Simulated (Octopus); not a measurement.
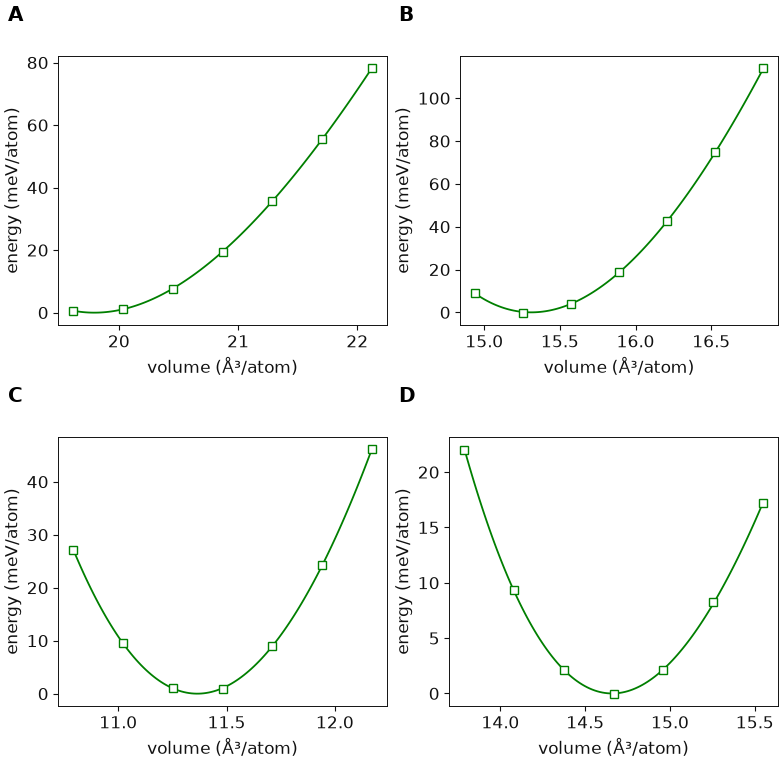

Each panel shows the energy against volume for one of these solids: CdS, Fm-3m (No. 225); HfN, Fm-3m (No. 225); Mo, Im-3m (No. 229); Si, P6/mmm (No. 191).

Method: DFT on a real-space grid with pseudopotentials, no spin polarisation; energies at scaled volumes of the given cell, shape and fractions fixed, counted from the fit's minimum, third-order Birch-Murnaghan fit (Octopus 16.4). Level: PBEsol.

Question: Which panel belongs to which solid?

Answer: A is CdS (energy from 0.56 meV/atom to 78.18 meV/atom, V0 19.79 Å³/atom, B0 123 GPa); B is Mo (energy from 0 meV/atom to 114 meV/atom, V0 15.31 Å³/atom, B0 295 GPa); C is HfN (energy from 0.87 meV/atom to 46.12 meV/atom, V0 11.37 Å³/atom, B0 283 GPa); D is Si (energy from −0.02 meV/atom to 22.04 meV/atom, V0 14.66 Å³/atom, B0 118 GPa).

For Si, limits of the calculation: the atomic fractions, and in a volume scan the shape, are frozen while scaling, which makes layered, chain and framework solids too stiff.

Timing: 32 timed runs behind this (PBEsol equation of state) took 38 s to 55 min of wall time each (median 4.8 min), on one thread of various Arm Neoverse and Intel Xeon processors. The hosts were shared, so the times are rough.
